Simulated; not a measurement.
# Energy of Li3Bi along an even scaling of the cell

System: Li3Bi (Fm-3m, 4 atoms in the cell).
Method: Kohn-Sham DFT of a periodic cell, PBE, built-in PAW, no spin polarisation.

The 5 runs differ only in the geometry, by an even scaling of the cell at fixed fractional positions. The structure derives from a Materials Project entry.

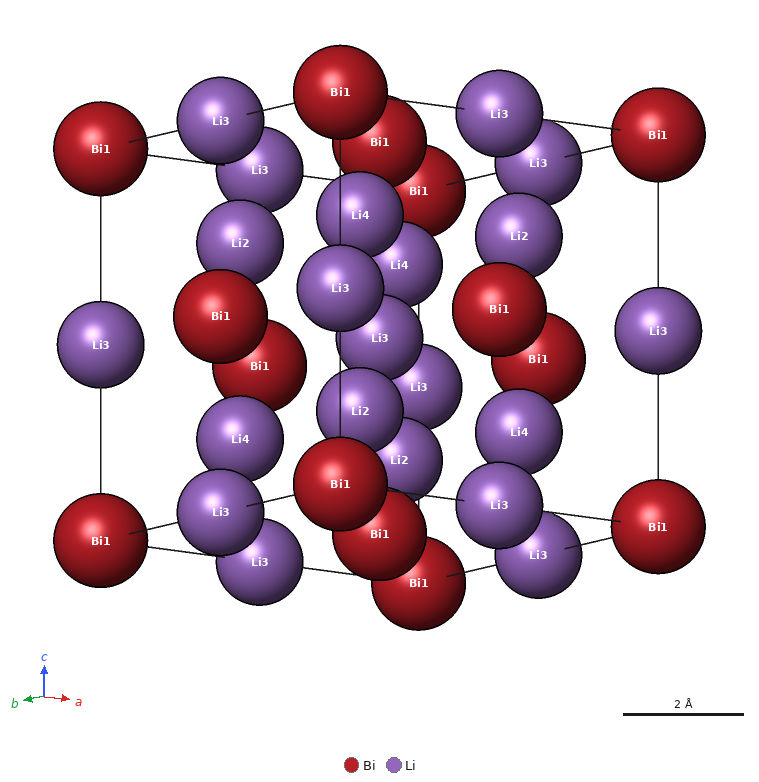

Figure 1. The structure of run 3 (spheres-only view of the cell 4 times as large as that of the calculation, set on its symmetry axes, seen at an oblique angle; atoms are numbered from 1 in the order of the input).

## Input of run 3
```yaml
crystal:
  lattice:
    - [0.0, 3.3230425283, 3.3230425283]
    - [3.3230425283, 0.0, 3.3230425283]
    - [3.3230425283, 3.3230425283, 0.0]
  atoms:
    - { symbol: Bi, position: [0.0, 0.0, 0.0] }
    - { symbol: Li, position: [0.25, 0.25, 0.25] }
    - { symbol: Li, position: [0.5, 0.5, 0.5] }
    - { symbol: Li, position: [0.75, 0.75, 0.75] }
hamiltonian:
  xc: pbe
  pseudopotentials: { kind: paw }
kpoints:
  mp_grid: { grid: [7, 7, 7] }
scf:
  occupations: { method: fermi_dirac, width: 0.05 }
output:
  forces: true
  stress: true
  eigenvalues: true
```

Command:
```bash
dft run input.yaml --threads 2 --pin off --max-ram 5120MiB --backend cpu --events-out ev --progress --plain --runs-dir out
```

Run 2 differs from it as follows:
```diff
-    - [0.0, 3.3230425283, 3.3230425283]
-    - [3.3230425283, 0.0, 3.3230425283]
-    - [3.3230425283, 3.3230425283, 0.0]
+    - [0.0, 3.3002812487, 3.3002812487]
+    - [3.3002812487, 0.0, 3.3002812487]
+    - [3.3002812487, 3.3002812487, 0.0]
```

## Results, with one run withheld

| run | volume per atom (Å³) | free energy per atom, from the lowest run given (meV) | pressure (GPa) | gap on the mesh (eV) |
| --- | --- | --- | --- | --- |
| 1 | 17.599 | 9.88 | 2.50 | 0.51 |
| 2 | 17.973 | ? | ? | ? |
| 3 | 18.348 | 1.70 | 1.05 | 0.49 |
| 4 | 18.722 | 0.00 | 0.42 | 0.48 |
| 5 | 19.471 | 0.68 | −0.67 | 0.47 |

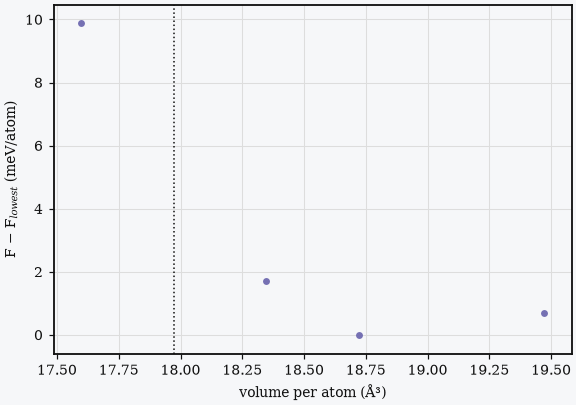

Figure 2. Free energy per atom of the runs given; the dotted line marks run 2.

Fit the runs given and predict run 2.

A quadratic polynomial in V^(−2/3) (the Birch–Murnaghan form), fitted to the 4 runs given, misses them by under 0.01 meV per atom. With x = V^(−2/3) − 0.14289 Å⁻², it reads F = 0.7645 + 919.39 x + 1.9088e+05 x² (meV per atom). At run 2 it gives 4.94 meV per atom, and the run itself gives 4.94. The slope of the fit gives a pressure −dF/dV of 1.74 GPa there, and the run prints 1.74 GPa. The fit has its minimum at 18.992 Å³ per atom, where V d²F/dV² gives 28.2 GPa: the bulk modulus at this level, since symmetry fixes the shape and the positions. The gap on the mesh goes, without turning, from 0.51 eV in run 1 to 0.47 eV in run 5; run 2 has 0.50 eV. These are gaps of this functional on this mesh, which can miss the band edges; they aren't the measured gap.

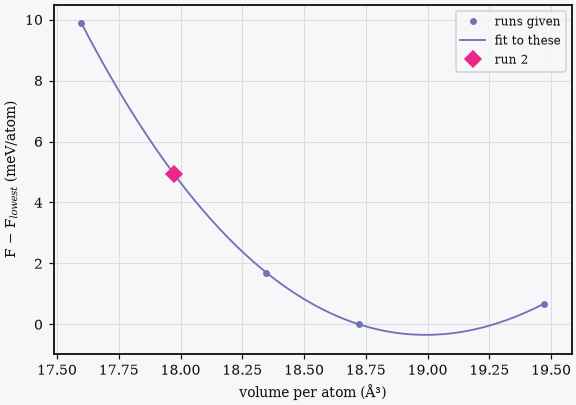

Figure 3. The fit and the withheld run.

## Output, shortened to warnings, some set-up lines, iterations and results (run 2)
```
Basis set: ecut = 420 eV, 1411 PW (Γ), exchange–correlation on 64×64×64 points (8 copies of the dense FFT grid, shifted against one another)
Symmetry: 48 space group operations
k-points: 20 of 343
Initial density: superposition of atomic densities (neutral atoms: chi_scale 0, normalization atom), corrected by the library's trained network
[...]
SCF iter   1: F=—  HF=-13012.774304 eV  |F-HF|=—  |Δ(HF+E_count)|=         —  Δρ=2.08e-3  dr2=6.90e-3  ethr=1.77e-3  ⟨swp⟩=5.4  Hψ=1459  notcnv=0
SCF iter   2: F=—  HF=-13012.770953 eV  |F-HF|=—  |Δ(HF+E_count)|=   3.35e-3  Δρ=7.04e-4  dr2=5.48e-4  ethr=2.87e-5  ⟨swp⟩=2.1  Hψ=598  notcnv=0
SCF iter   3: F=—  HF=-13012.770876 eV  |F-HF|=—  |Δ(HF+E_count)|=   7.70e-5  Δρ=1.63e-4  dr2=1.75e-5  ethr=2.28e-6  ⟨swp⟩=2.0  Hψ=385  notcnv=0
SCF iter   4: F=—  HF=-13012.770891 eV  |F-HF|=—  |Δ(HF+E_count)|=   1.48e-5  Δρ=7.58e-5  dr2=1.06e-5  ethr=7.30e-8  ⟨swp⟩=2.0  Hψ=500  notcnv=0
SCF iter   5: F=—  HF=-13012.770887 eV  |F-HF|=—  |Δ(HF+E_count)|=   4.03e-6  Δρ=1.20e-5  dr2=1.55e-7  ethr=4.41e-8  ⟨swp⟩=2.0  Hψ=494  notcnv=0
SCF iter   6: F=-13012.770887 eV  HF=-13012.770887 eV  |F-HF|=1.29e-8  |Δ(HF+E_count)|=  9.08e-10  Δρ=4.49e-6  dr2=1.85e-8  ethr=4.17e-10  ⟨swp⟩=7.0  Hψ=1422  notcnv=0
SCF 1 converged in 6 iterations: F = -13012.770887 eV  dr2 = 1.85e-8
SCF converged after 6 iterations
Free energy (F): -13012.770887 eV
Harris-Foulkes:  -13012.770887 eV  (|F-HF|=1.29e-8)
Internal energy: -13012.770738 eV  (E = F + TS)
E sigma→0 (E₀):  -13012.770813 eV
Entropy (-TS):   -0.000149 eV (-0.037 meV/atom)
Fermi energy:    6.739905 eV
--- Per-component energies (eV) ---
  E_band       = -376.731163
  E_kinetic    = 371.302745
  E_local      = -2012.351174  (includes V_loc(G=0)·N_el)
  E_nonlocal   = 457.778586
  E_hartree    = 659.100518
  E_xc         = -183.612245
  E_vxc        = -186.356781  (∫ρ·V_xc dr)
  E_paw        = -10727.386146  (= ΣΔE_a)
  E_vpaw       = -325.299524  (= ΣTr[D̂ρ^β])
  E_aug_tail   = -0.000433  (compensation charges beyond the density's cutoff)
  E_ewald      = -1577.602589
  E_smearing   = -0.000149  (= −TS)
  E_closure    = -0.000000  (closes the sum)
  Σ components = -13012.770887   (vs F -13012.770887, Δ=0.00e0)
--- Forces (eV/Å), atoms counted from 1 ---
  atom   1  Bi    -0.00000000     0.00000000     0.00000000
  atom   2  Li     0.00000000    -0.00000000    -0.00000000
  atom   3  Li     0.00000000    -0.00000000     0.00000000
  atom   4  Li    -0.00000000    -0.00000000     0.00000000
  max |Σ_I F_I| component: 9.25e-18 eV/Å
--- Stress (GPa, compression-positive) ---
        1.738143       0.000000      -0.000000
        0.000000       1.738143      -0.000000
       -0.000000       0.000000       1.738143
  P = ⅓ Tr σ = 1.7381 GPa (17.381 kbar)
```

Notes: Spin–orbit coupling is left out, which matters for Bi.

Run times: 5 timed runs behind this (PBE single point; inputs of 4 atoms) took 0.74 to 0.86 s of wall time each (median 0.75 s), on 2 threads of AMD EPYC 7B13 (Zen 3). The hosts were shared, and the program was a development build.
